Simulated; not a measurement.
## Geometry relaxation, with input and output: NiO (part 3 of 3)

Continued. System: NiO (10 atoms in the cell). Method: DFT PBE, scalar-relativistic, plane waves, PAW, spin-polarised; cutoff 420 eV, 1×1×1 k-mesh, Gaussian smearing of 0.05 eV, collinear spins. The structure derives from an entry of the Crystallography Open Database. It belongs to a series of runs on one base structure; here: cluster of 10 atoms cut as a sphere about bond, atoms shaken.

Geometry of the input (Å; fractional positions):
```
12.7000  0.0000  0.0000
0.0000  10.9000  0.0000
0.0000  0.0000  13.3000
Ni 0.4918  0.6002  0.4986
O  0.3341  0.5867  0.4992
O  0.6690  0.5921  0.5025
Ni 0.5030  0.4072  0.3410
Ni 0.4990  0.4135  0.6585
O  0.4962  0.6012  0.3438
O  0.5026  0.5934  0.6573
Ni 0.3351  0.4080  0.5019
Ni 0.6691  0.3973  0.5003
O  0.5004  0.3976  0.5046
```

Output, continued:
```
  k-point 0 ↑: bands = ["-108.6680", "-108.6064", "-108.5961", "-108.1614", "-108.1308", "-69.9880", "-69.7249", "-69.6904", "-69.4463", "-68.8972", "-68.8187", "-68.8055", "-68.7906", "-68.6250", "-68.5397", "-68.4806", "-68.4132", "-68.2014", "-67.9497", "-67.9326", "-23.4045", "-23.1007", "-22.7150", "-22.6920", "-22.4381", "-10.2662", "-10.1551", "-10.0465", "-9.9914", "-9.7429", "-9.7094", "-9.6558", "-9.3431", "-9.1739", "-8.9271", "-8.8401", "-8.6734", "-8.2642", "-8.2420", "-8.0166", "-7.7446", "-7.1969", "-7.0288", "-6.9829", "-6.6055", "-6.4782", "-6.3226", "-6.1654", "-5.9815", "-5.9682", "-5.9073", "-5.8314", "-5.7462", "-5.6914", "-5.5237", "-5.5232", "-5.4327", "-5.3935", "-5.3087", "-5.1076", "-5.0752", "-4.9144", "-4.7777", "-4.2896", "-3.2239", "-3.1212", "-1.4276", "-0.8425", "-0.3733", "0.1129", "0.3425", "0.7499", "1.0157", "1.2689", "1.4106", "1.6419", "1.6777", "1.8018"]
  k-point 0 ↓: bands = ["-108.3928", "-107.5029", "-107.4914", "-107.2164", "-106.7877", "-69.1704", "-68.8569", "-68.3785", "-68.3415", "-68.2913", "-68.0717", "-67.7815", "-67.7536", "-67.6648", "-67.5999", "-67.5942", "-67.4394", "-67.4038", "-67.0603", "-67.0086", "-22.9205", "-22.5648", "-22.2738", "-21.8695", "-21.7842", "-9.9687", "-9.8591", "-9.5613", "-9.4518", "-9.2394", "-9.0673", "-8.9896", "-8.9380", "-8.9095", "-8.4543", "-8.3071", "-7.9122", "-7.5645", "-7.1026", "-7.0586", "-6.6557", "-6.5859", "-6.3505", "-6.3429", "-5.8758", "-5.8137", "-5.6479", "-5.6129", "-5.5277", "-5.4149", "-5.1793", "-5.0490", "-5.0316", "-4.9450", "-4.8496", "-4.6895", "-4.6686", "-4.3968", "-4.0601", "-3.9964", "-3.9152", "-3.8212", "-3.7431", "-3.6942", "-3.0134", "-2.6706", "-1.0823", "-0.5417", "-0.1369", "0.2970", "0.5259", "0.8168", "1.0469", "1.3443", "1.4965", "1.6866", "1.7977", "1.9164"]
--- Relaxed structure (26 steps of the walk, 24 accepted, 0 SCFs on fresh bases) ---
  F+E_penalty+E_count = -32021.47241445 eV   max|allowed force component| = 2.106e-2 eV/Å
  atoms:
    - { symbol: Ni, position: [0.49783436733991754, 0.6181302732573148, 0.5004740482954955] }
    - { symbol: O, position: [0.3535414880765037, 0.6280860892492365, 0.5003882279054288] }
    - { symbol: O, position: [0.6438780080363458, 0.5972242162323063, 0.500588811430981] }
    - { symbol: Ni, position: [0.490642972684052, 0.4091216052110559, 0.41206314827776547] }
    - { symbol: Ni, position: [0.49057845616587764, 0.409778322995012, 0.5899236023791006] }
    - { symbol: O, position: [0.4886195467503217, 0.5568121626907, 0.3695430775901915] }
    - { symbol: O, position: [0.4884954769509339, 0.5577907539508457, 0.631699144869747] }
    - { symbol: Ni, position: [0.3302572011952843, 0.4735156717393692, 0.5007805407080672] }
    - { symbol: Ni, position: [0.6533244250980225, 0.44118609504339484, 0.5009793936086147] }
    - { symbol: O, position: [0.5630758638027407, 0.3055338298307652, 0.5012839237346093] }
--- Löwdin populations: 10 sites ---
  site symbol       q [e]    m [muB]
     0     Ni     16.9399    -0.2117
     1      O      6.6040     0.6249
     2      O      6.6291     0.6497
     3     Ni     17.2648     0.8861
     4     Ni     17.2649     0.8861
     5      O      6.6146     0.3090
     6      O      6.6146     0.3090
     7     Ni     17.3558     1.0679
     8     Ni     17.2020     1.1497
     9      O      6.8262     0.3461
  spilling = 0.005700 (of n_electrons = 120.000000)
```

File populations.tsv:
```
# site	symbol	l	j	q_up	q_dn
# orbitals = lowdin
# n_electrons = 120.000000
# spilling = 0.005700
0	Ni	0_3S	-	0.998883	0.998833
0	Ni	0_4S	-	0.243369	0.249814
0	Ni	1_3P	-	2.998704	2.998850
0	Ni	2_3D	-	4.123135	4.328273
1	O	0_2S	-	0.943374	0.939257
1	O	1_2P	-	2.671055	2.050311
2	O	0_2S	-	0.937530	0.933962
2	O	1_2P	-	2.701896	2.055728
3	Ni	0_3S	-	0.998610	0.998607
3	Ni	0_4S	-	0.341617	0.302023
3	Ni	1_3P	-	2.998662	2.997847
3	Ni	2_3D	-	4.736574	3.890904
4	Ni	0_3S	-	0.998610	0.998607
4	Ni	0_4S	-	0.341635	0.302032
4	Ni	1_3P	-	2.998662	2.997847
4	Ni	2_3D	-	4.736572	3.890932
5	O	0_2S	-	0.941514	0.938819
5	O	1_2P	-	2.520266	2.213997
6	O	0_2S	-	0.941516	0.938822
6	O	1_2P	-	2.520275	2.213991
7	Ni	0_3S	-	0.999128	0.999086
7	Ni	0_4S	-	0.325911	0.335908
7	Ni	1_3P	-	2.998457	2.996956
7	Ni	2_3D	-	4.888385	3.811983
8	Ni	0_3S	-	0.998938	0.998885
8	Ni	0_4S	-	0.322069	0.295185
8	Ni	1_3P	-	2.998924	2.997537
8	Ni	2_3D	-	4.855910	3.734583
9	O	0_2S	-	0.934485	0.932118
9	O	1_2P	-	2.651685	2.307918
```

Trajectory as extended XYZ (Å, eV, eV/Å), 10 of the 26 frames kept, from step=1 to step=26:
```
10
Lattice="12.7000 0.0000 0.0000 0.0000 10.9000 0.0000 0.0000 0.0000 13.3000" Properties=species:S:1:pos:R:3:forces:R:3 step=1 energy=-32014.26713
Ni    6.2464    6.5418    6.6316    0.2082  -0.8364  -0.1541
O     4.2427    6.3955    6.6391    1.7094  -2.4057   0.0607
O     8.4966    6.4538    6.6837   -1.6556  -2.7460  -0.1252
Ni    6.3884    4.4386    4.5350   -0.0755   3.0330   1.8715
Ni    6.3371    4.5070    8.7582    0.0998   2.9971  -1.8180
O     6.3013    6.5527    4.5721    0.0755  -2.7889   1.9747
O     6.3825    6.4684    8.7427   -0.2616  -2.6034  -1.6614
Ni    4.2554    4.4471    6.6750    1.7284   2.9302  -0.0248
Ni    8.4979    4.3310    6.6538   -1.9202   3.2796   0.0062
O     6.3549    4.3333    6.7115    0.0919  -0.8604  -0.1298
10
Lattice="12.7000 0.0000 0.0000 0.0000 10.9000 0.0000 0.0000 0.0000 13.3000" Properties=species:S:1:pos:R:3:forces:R:3 step=4 energy=-32020.34489
Ni    6.3381    6.5730    6.6565    0.0403   0.7546   0.0330
O     4.5077    6.3400    6.6535   -0.2787   0.1893   0.0019
O     8.1719    6.3274    6.6548    0.2997   0.3899   0.0035
Ni    6.3794    4.6594    4.8588   -0.0743  -0.1935   0.6499
Ni    6.3491    4.6621    8.4743    0.0145  -0.0163  -0.6532
O     6.3407    6.3680    4.8370    0.0032   0.2781  -0.3493
O     6.3508    6.3784    8.4788   -0.0062   0.1534   0.3184
Ni    4.5366    4.6254    6.6701    0.6720   0.0589  -0.0128
Ni    8.1788    4.6211    6.6427   -0.7002  -0.0901   0.0621
O     6.3500    3.9144    6.6762    0.0339  -1.5218  -0.0545
10
Lattice="12.7000 0.0000 0.0000 0.0000 10.9000 0.0000 0.0000 0.0000 13.3000" Properties=species:S:1:pos:R:3:forces:R:3 step=7 energy=-32020.84955
Ni    6.3482    6.7027    6.6561   -0.0076  -0.0142  -0.0014
O     4.5097    6.3746    6.6581    0.0185  -0.0103   0.0000
O     8.1865    6.3813    6.6569   -0.0144  -0.0214  -0.0017
Ni    6.3540    4.6537    4.9901   -0.0249   0.0283   0.0129
Ni    6.3525    4.6653    8.3371    0.0048   0.0151  -0.0308
O     6.3464    6.3615    4.8179    0.0052  -0.0142   0.0181
O     6.3485    6.3738    8.4964    0.0028  -0.0056  -0.0143
Ni    4.6659    4.6655    6.6645    0.0118  -0.0026  -0.0090
Ni    8.0376    4.6708    6.6602    0.0023   0.0117   0.0198
O     6.3539    3.6201    6.6655    0.0014   0.0130   0.0064
10
Lattice="12.7000 0.0000 0.0000 0.0000 10.9000 0.0000 0.0000 0.0000 13.3000" Properties=species:S:1:pos:R:3:forces:R:3 step=9 energy=-32020.85419
Ni    6.3476    6.7087    6.6562    0.0002  -0.0407  -0.0007
O     4.5133    6.3762    6.6588   -0.0112   0.0245  -0.0067
O     8.1832    6.3836    6.6560    0.0142   0.0374   0.0047
Ni    6.3539    4.6628    5.0389   -0.0335  -0.0937   0.0744
Ni    6.3507    4.6733    8.2867    0.0251  -0.0779  -0.0719
O     6.3497    6.3576    4.8150   -0.0079   0.0610   0.0156
O     6.3484    6.3703    8.4993    0.0043   0.0442  -0.0164
Ni    4.6245    4.6620    6.6668   -0.0181  -0.0098  -0.0268
Ni    8.0785    4.6697    6.6586    0.0256  -0.0237   0.0289
O     6.3533    3.6051    6.6663    0.0011   0.0786  -0.0011
10
Lattice="12.7000 0.0000 0.0000 0.0000 10.9000 0.0000 0.0000 0.0000 13.3000" Properties=species:S:1:pos:R:3:forces:R:3 step=12 energy=-32020.86603
Ni    6.3479    6.7137    6.6561   -0.0010   0.0041  -0.0011
O     4.5043    6.4269    6.6585    0.0260   0.0102  -0.0008
O     8.1924    6.4336    6.6556   -0.0250   0.0047   0.0008
Ni    6.3506    4.6299    5.1335    0.0069  -0.0087   0.0082
Ni    6.3527    4.6402    8.1924   -0.0073  -0.0217  -0.0118
O     6.3469    6.3156    4.8294   -0.0001  -0.0068  -0.0066
O     6.3494    6.3273    8.4853   -0.0002   0.0050   0.0102
Ni    4.5407    4.7110    6.6623   -0.0097  -0.0067   0.0064
Ni    8.1621    4.7172    6.6632    0.0072  -0.0032  -0.0073
O     6.3561    3.5538    6.6664    0.0030   0.0225   0.0020
10
Lattice="12.7000 0.0000 0.0000 0.0000 10.9000 0.0000 0.0000 0.0000 13.3000" Properties=species:S:1:pos:R:3:forces:R:3 step=15 energy=-32020.86635
Ni    6.3376    6.7132    6.6560   -0.0020   0.0190   0.0048
O     4.4990    6.4322    6.6582   -0.0051  -0.0133  -0.0018
O     8.1818    6.4602    6.6559    0.0093   0.0306   0.0007
Ni    6.3577    4.6188    5.1525   -0.0227   0.0025  -0.0152
Ni    6.3567    4.6282    8.1735    0.0003   0.0294   0.0208
O     6.3379    6.3006    4.8310    0.0020   0.0132  -0.0008
O     6.3397    6.3131    8.4842    0.0003  -0.0091  -0.0076
Ni    4.5228    4.7156    6.6639    0.0083   0.0260  -0.0056
Ni    8.1862    4.7449    6.6609   -0.0232  -0.0329   0.0092
O     6.3839    3.5424    6.6668    0.0329  -0.0654  -0.0044
10
Lattice="12.7000 0.0000 0.0000 0.0000 10.9000 0.0000 0.0000 0.0000 13.3000" Properties=species:S:1:pos:R:3:forces:R:3 step=18 energy=-32020.93917
Ni    6.3307    6.7192    6.6560    0.0239  -0.0217   0.0073
O     4.4938    6.5635    6.6572   -0.0065  -0.0661  -0.0026
O     8.1753    6.4889    6.6562    0.0438   0.0112   0.0007
Ni    6.3358    4.5637    5.2436   -0.1326   0.1446  -0.0588
Ni    6.3327    4.5715    8.0827   -0.0931   0.1909   0.0679
O     6.3028    6.2337    4.8476    0.0016  -0.0087   0.0007
O     6.3031    6.2463    8.4679    0.0006  -0.0486  -0.0156
Ni    4.4057    4.8502    6.6651   -0.1467   0.1902  -0.0101
Ni    8.2409    4.7769    6.6596   -0.2293  -0.1466   0.0167
O     6.5822    3.4555    6.6669    0.5384  -0.2454  -0.0058
10
Lattice="12.7000 0.0000 0.0000 0.0000 10.9000 0.0000 0.0000 0.0000 13.3000" Properties=species:S:1:pos:R:3:forces:R:3 step=20 energy=-32021.15344
Ni    6.3299    6.7016    6.6561    0.0291  -0.0164   0.0019
O     4.4915    6.7148    6.6558   -0.0250  -0.0392   0.0006
O     8.1786    6.4881    6.6572    0.0154  -0.0018  -0.0004
Ni    6.2802    4.5139    5.3697   -0.1829   0.2780  -0.1744
Ni    6.2793    4.5213    7.9568   -0.1781   0.2869   0.1727
O     6.2447    6.1595    4.8627    0.0355  -0.0394  -0.1172
O     6.2440    6.1705    8.4529    0.0345  -0.0425   0.1165
Ni    4.2494    5.0208    6.6626   -0.0602   0.1294  -0.0021
Ni    8.2909    4.7815    6.6622   -0.2457  -0.0327   0.0017
O     6.9147    3.3972    6.6668    0.5781  -0.5218   0.0006
10
Lattice="12.7000 0.0000 0.0000 0.0000 10.9000 0.0000 0.0000 0.0000 13.3000" Properties=species:S:1:pos:R:3:forces:R:3 step=23 energy=-32021.45315
Ni    6.3243    6.7724    6.6559   -0.0793  -0.4413   0.0062
O     4.4886    6.8533    6.6557    0.0606  -0.0181  -0.0018
O     8.1662    6.5172    6.6577    0.0225   0.0979  -0.0006
Ni    6.2304    4.4474    5.4729    0.0362   0.1359   0.0674
Ni    6.2292    4.4543    7.8538    0.0358   0.1504  -0.0657
O     6.2107    6.0630    4.9016   -0.0214  -0.0851   0.2516
O     6.2097    6.0744    8.4149   -0.0210  -0.1011  -0.2580
Ni    4.2173    5.1620    6.6600   -0.0431   0.0754   0.0009
Ni    8.2736    4.8178    6.6635    0.0823  -0.1619  -0.0011
O     7.1530    3.3073    6.6668   -0.0724   0.3480   0.0012
10
Lattice="12.7000 0.0000 0.0000 0.0000 10.9000 0.0000 0.0000 0.0000 13.3000" Properties=species:S:1:pos:R:3:forces:R:3 step=26 energy=-32021.47241
Ni    6.3225    6.7376    6.6563    0.0075   0.0151  -0.0002
O     4.4900    6.8461    6.6552   -0.0089  -0.0131   0.0001
O     8.1773    6.5097    6.6578    0.0028   0.0144  -0.0001
Ni    6.2312    4.4594    5.4804   -0.0040   0.0004  -0.0199
Ni    6.2303    4.4666    7.8460   -0.0053   0.0027   0.0211
O     6.2055    6.0693    4.9149   -0.0012  -0.0019   0.0114
O     6.2039    6.0799    8.4016   -0.0008  -0.0034  -0.0114
Ni    4.1943    5.1613    6.6604   -0.0083   0.0102  -0.0002
Ni    8.2972    4.8089    6.6630    0.0185  -0.0084  -0.0001
O     7.1511    3.3303    6.6671   -0.0002  -0.0161  -0.0005
```

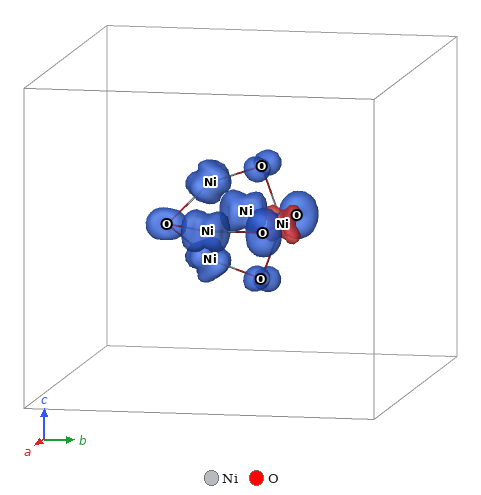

Isosurfaces of the spin density (up minus down) at +0.15 (blue) and −0.15 e/Å³ (red), seen slightly off an axis. Sticks mark near contacts. The cell of the calculation (10 atoms) carries 6.0 μB net. The plotted fields are those of the smooth pseudo-waves, so they aren't physical inside the PAW spheres.

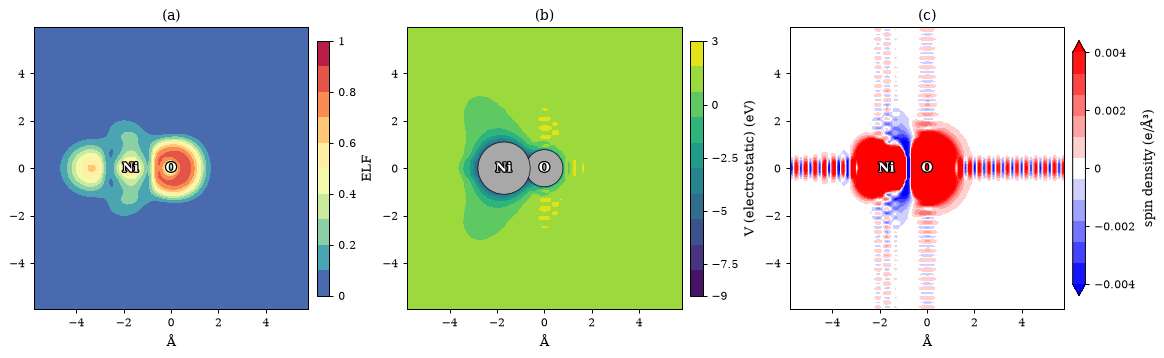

(a) electron localisation function; (b) electrostatic potential (local pseudopotential plus Hartree) felt by an electron; (c) spin density (up minus down) on the (100) plane of the calculation cell, a cut from vacuum to vacuum. Grey discs, where drawn, cover atomic cores. Ni–O (1.70 Å): the ELF is about 0.30 at the midpoint. The strong features right at Ni lie inside the PAW spheres (semicore, d or f shells) and say nothing about bonding. The cell of the calculation (10 atoms) carries 6.0 μB net.

Results in brief:

- outcome: converged
- electrons treated: 120
- free energy: −32021.4724 eV
- Fermi energy: −4.532 eV
- gap on the k-point mesh: 0.27 eV
- net moment of the cell: 6.00 μB
- integrated absolute moment: 6.85 μB
- final volume: 1841.12 Å³
- largest force (length of the vector) at the end: 0.022 eV/Å
- wall time: 98 s (CPU time 6.1 min)
- peak memory: 1.7 GiB

Warnings of the run: starting moments were lost or changed; the exchange-correlation potential is rough where the density is thin. Semilocal DFT without U tends to delocalise the d electrons of such compounds and to underestimate the gap.

Hardware used: 4 threads of AMD EPYC 9R45 (Zen 5). The host was shared, and the program was a development build.
